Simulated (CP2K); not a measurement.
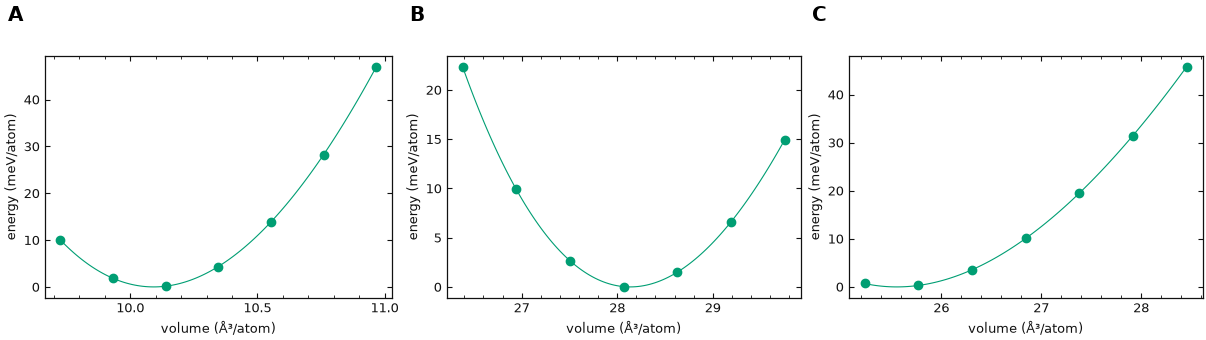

Each panel shows the energy against volume for one of these solids: HgSe, F-43m (No. 216); SiC, F-43m (No. 216); Sr₃SnO, Pm-3m (No. 221).

Calculation (CP2K 2026.2): DFT in Gaussian orbitals with a plane-wave density, no spin polarisation; energies at scaled volumes of the given cell, shape and fractions fixed, counted from the fit's minimum, third-order Birch-Murnaghan fit. Level: LDA.

Question: Match the panels to the solids.

Answer: A is SiC (energy from 0.16 meV/atom to 46.98 meV/atom, V0 10.09 Å³/atom, B0 227 GPa); B is HgSe (energy from 0.03 meV/atom to 22.34 meV/atom, V0 28.14 Å³/atom, B0 57.6 GPa); C is Sr₃SnO (energy from 0.30 meV/atom to 45.76 meV/atom, V0 25.55 Å³/atom, B0 54.4 GPa).

For HgSe, limits of the calculation: spin-orbit coupling left out, heavy elements.

Cost: 3 timed runs behind this (LDA equation of state; inputs of 2 to 5 atoms) needed 2 to 2.5 min of wall time each, on 2 threads of AMD EPYC 9R45 (Zen 5) or Arm Neoverse V1. The hosts were shared with other jobs, which can slow a run.
